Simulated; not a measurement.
A series of calculations on Ti2O

**1. Relaxation**

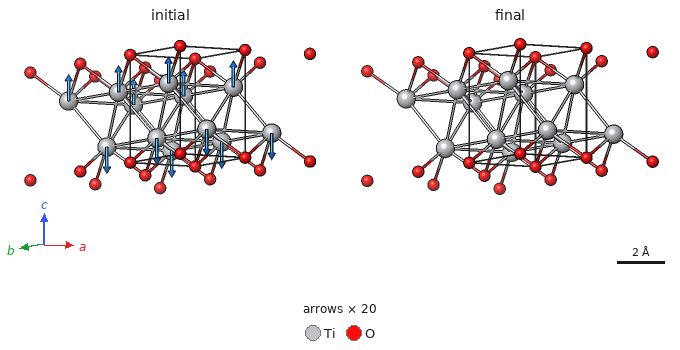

The structure of a crystal of Ti2O (set up in P-3m1) (coarse preliminary run) before (left) and after (right) a relaxation, at one scale. The blue arrows give the displacements (the part carried along by the change of the cell is left out), 20 times their true length.

Style: ball-and-stick. Shown: the cell of the calculation, repeated 2 × 3 × 1 with one cell outlined, from a free direction.

Method: DFT PBE, scalar-relativistic, plane waves, PAW.

The input:
```yaml
crystal:
  lattice:
    - [2.9193980238, 0.0, 0.0]
    - [-1.4596990119, 2.5282728524, 0.0]
    - [0.0, 0.0, 4.713]
  atoms:
    - { symbol: Ti, position: [0.6666666667, 0.3333333333, 0.27874] }
    - { symbol: Ti, position: [0.3333333333, 0.6666666667, 0.72126] }
    - { symbol: O, position: [0.0, 0.0, 0.0] }
basis:
  ecutwfc: 420
kpoints:
  mp_grid: { grid: [9, 9, 4] }
hamiltonian:
  xc: pbe
scf:
  occupations: { method: gaussian, width: 0.1 }
output:
  forces: true
  stress: true
  eigenvalues: true
relax:
  adjacent_minimum: "off"
  f_tol: 0.05
  max_steps: 80
  cell: { stress_tol: 0.5 }
```

Question: Summarise the run.

Answer: The largest moves relative to the cell, 0.060 Å, are those of Ti1 and Ti2. Ti1 goes along −c. O stays in place. The drawn cell changes as follows: a = b 2.919 → 2.980 Å (+2.1 %), c 4.713 → 4.795 Å (+1.7 %); the volume changes by +6.0 %. Among the contacts that change: Ti1–Ti2 2.682 → 2.826 Å, Ti1–Ti1 2.919 → 2.980 Å, Ti1–Ti2 (another image) 3.122 → 3.080 Å, Ti1–O3 2.137 → 2.143 Å. The space group stays P-3m1 (No. 164). After 3 accepted moves (4 points after the start) the energy has fallen by 45.0 meV per atom. Largest force component: 1.1 eV/Å at the start, 0.03 eV/Å at the end. The pressure goes from 11.97 to 0.22 GPa. The SCF was repeated once at an unchanged geometry on a basis and grid sized afresh for the cell, which shifted the energy by 2.0 meV per atom at most.

**2. Relaxation**

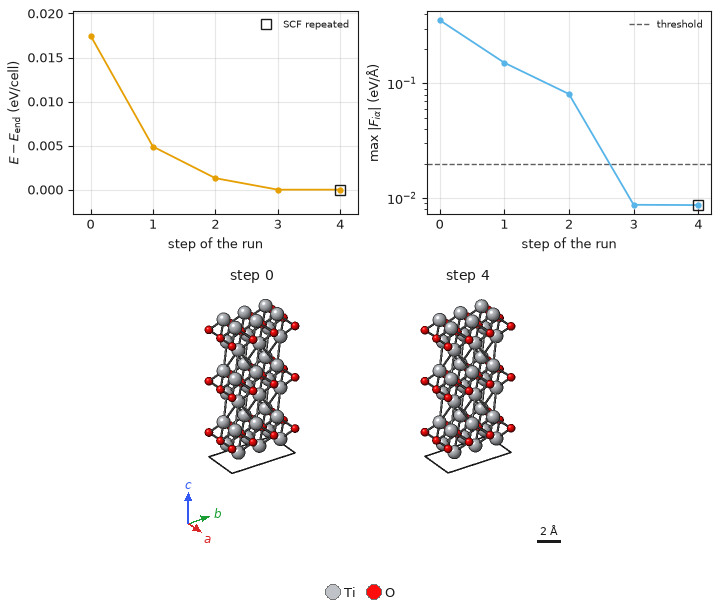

First and last geometry of a relaxation of a slab of composition Ti₂O (cut from the P-3m1 phase), with the history of the run. Style: ball-and-stick. Shown: the 2 × 3 repeat of the cell, outlined in the plane, without the vacuum, slightly off an axis.

Case: (0 0 1) slab, atoms relaxed. The slab is the (0 0 1) face of Ti2O.

Computed with DFT PBE, scalar-relativistic, plane waves, PAW.

Input
```yaml
crystal:
  lattice:
    - [2.979001312, 0.0, 0.0]
    - [-1.489500656, 2.5798908141, 0.0]
    - [0.0, 0.0, 27.167849956]
  atoms:
    - { symbol: Ti, position: [0.3333333333, 0.6666666667, 0.2760615953] }
    - { symbol: O, position: [0.0, 0.0, 0.3231357374] }
    - { symbol: Ti, position: [0.6666666667, 0.3333333333, 0.3702098795] }
    - { symbol: Ti, position: [0.3333333333, 0.6666666667, 0.4529258579] }
    - { symbol: O, position: [0.0, 0.0, 0.5] }
    - { symbol: Ti, position: [0.6666666667, 0.3333333333, 0.5470741421] }
    - { symbol: Ti, position: [0.3333333333, 0.6666666667, 0.6297901205] }
    - { symbol: O, position: [0.0, 0.0, 0.6768642626] }
    - { symbol: Ti, position: [0.6666666667, 0.3333333333, 0.7239384047] }
basis:
  ecutwfc: 420
kpoints:
  mp_grid: { grid: [12, 12, 1] }
hamiltonian:
  xc: pbe
scf:
  occupations: { method: gaussian, width: 0.1 }
output:
  forces: true
  eigenvalues: true
relax:
  adjacent_minimum: "off"
  f_tol: 0.02
  max_steps: 60
efield:
  axis: 3
  dipole_correction: true
```

Did the run converge, and what did it change?

Answer. It converged. Over 3 accepted moves (4 points after the start) the energy falls by 17.5 meV per cell of the calculation. The largest force component goes from 0.36 to 0.0087 eV/Å. 1 step only repeated the SCF at the same geometry. The largest moves relative to the layer's centre, 0.044 Å, are those of Ti1 and Ti9. Ti1 goes along the normal (+c). Largest moves by element: Ti 0.044 Å, O 0.032 Å. The cell doesn't change. Near-neighbour distances that change, for instance: Ti1–Ti3 3.082 → 3.033 Å, O2–Ti3 2.143 → 2.115 Å, Ti3–Ti4 2.830 → 2.843 Å. The run took of the order of 2.2 core-minutes on a shared host.

**3. A change**

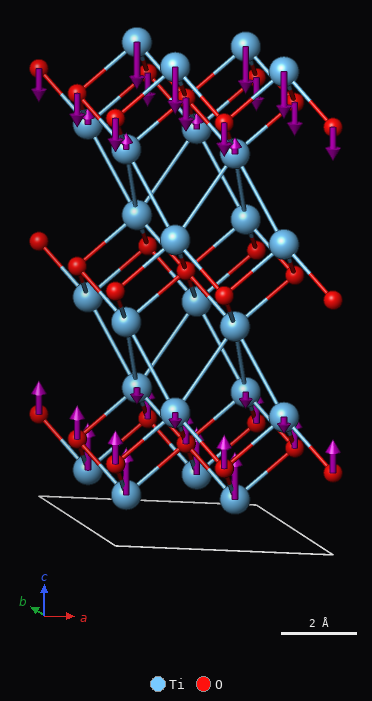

A (0 0 1) slab of Ti2O as cut from the relaxed bulk. The purple arrows show how the atoms are displaced, magnified 30 times. Style: ball-and-stick. Shown: the 2 × 2 repeat of the cell, outlined in the plane, without the vacuum, slightly off an axis.

Level of theory: DFT PBE, scalar-relativistic, plane waves, PAW. (plane-wave cutoff 420 eV; occupations gaussian; smearing width 0.1 eV; no spin polarisation) The k-mesh is chosen for each cell (12×12×7, 12×12×1).

**What was done to the structure, and with what result?**

The atoms of the slab are relaxed at the bulk's in-plane cell. The surface energy (mean of the two faces) falls from 2.96 to 2.95 J/m². The top spacing, between the Ti and O planes, goes from 1.28 to 1.27 Å (−1.0 %), the bottom one (Ti to O) from 1.28 to 1.27 Å (−1.0 %). The work function of the top face goes from 4.69 to 4.70 eV. The lattice vectors keep their values. The largest moves relative to the layer's centre, 0.044 Å, are those of Ti atoms. By element the largest moves are Ti 0.044 Å, O 0.032 Å. Near-neighbour distances before and after: O–Ti 2.143 → 2.115 to 2.143 Å, Ti–Ti 2.830 → 2.843 Å.
